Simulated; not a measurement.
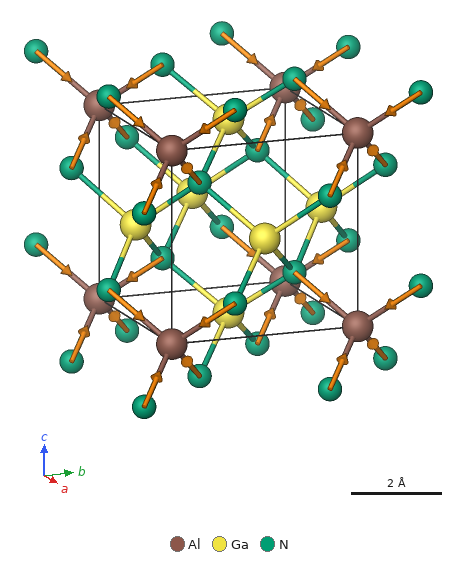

Energy scan for a crystal of AlGa3N4 (P-43m), in which a normal mode at the zone centre is frozen in with the cell fixed, the amplitude being the largest displacement of an atom. The picture shows the reference cell. The orange arrows give the direction of positive displacement. Style: ball-and-stick. Shown: the cell of the calculation, slightly off an axis.

These are results of an electronic-structure code, DFT r2SCAN, scalar-relativistic, plane waves, PAW, not measurements. Settings: plane-wave cutoff 500 eV; k-point mesh 6 × 6 × 6; occupations gaussian; smearing width 0.05 eV; no spin polarisation. Energies (free energies at the smearing named) are counted from the relaxed crystal.

```
Al Ga N
1.0
     4.46534    0.00000    0.00000
     0.00000    4.46534    0.00000
     0.00000    0.00000    4.46534
Al Ga N
1 3 4
Direct
  0.00000 0.00000 0.00000
  0.50000 0.50000 0.00000
  0.50000 0.00000 0.50000
  0.00000 0.50000 0.50000
  0.75535 0.75535 0.24465
  0.75535 0.24465 0.75535
  0.24465 0.75535 0.75535
  0.24465 0.24465 0.24465
```

Give the energy at each point (the amplitude: −0.3000, −0.2250, −0.1500, −0.0750, 0.0000, 0.0750, 0.1500, 0.2250, 0.2625, 0.3000 Å).

| largest displacement (Å) | ΔE (eV/cell) |
| --- | --- |
| −0.3000 | 3.69 |
| −0.2250 | 2.19 |
| −0.1500 | 1.03 |
| −0.0750 | 0.27 |
| 0.0000 | 0.00 |
| 0.0750 | 0.32 |
| 0.1500 | 1.36 |
| 0.2250 | 3.31 |
| 0.2625 | 4.70 |
| 0.3000 | 6.42 |

The harmonic wavenumber of the mode is 712 cm⁻¹, a stable vibration. Of the computed points the lowest is at the amplitude 0.00 Å, 0.00 eV/cell. The end points stand at 3.69 eV/cell (−0.30 Å) and 6.42 eV/cell (0.30 Å). The well is lopsided: at ±0.3000 Å the energy is 1.7 times higher on the positive side. At the highest point the shortest interatomic distance is 1.59 Å, against 1.89 Å in the reference. The distortion keeps the space group P-43m.

As a plot:

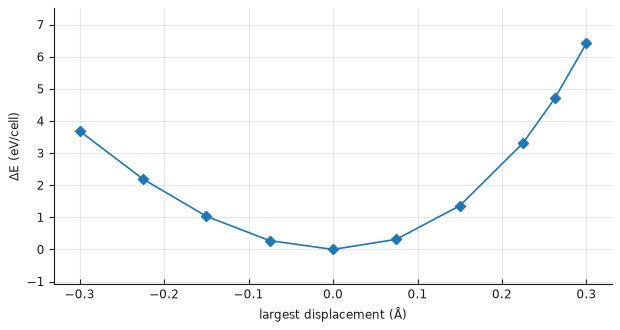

Wall times, where recorded: r2SCAN single point (10 runs, 8 atoms), 6.8 to 9 s each on 2 threads of Arm Neoverse V2; r2SCAN phonon run, 2.9 min on 2 threads of Arm Neoverse V1. Launch command: `dft run input.yaml --threads 2 --pin off --max-ram 5120MiB --backend cpu --events-out ev --progress --plain --runs-dir out`. The times give a sense of scale, and aren't a controlled comparison. The hosts were shared, so the times are rough. The program was a development build.
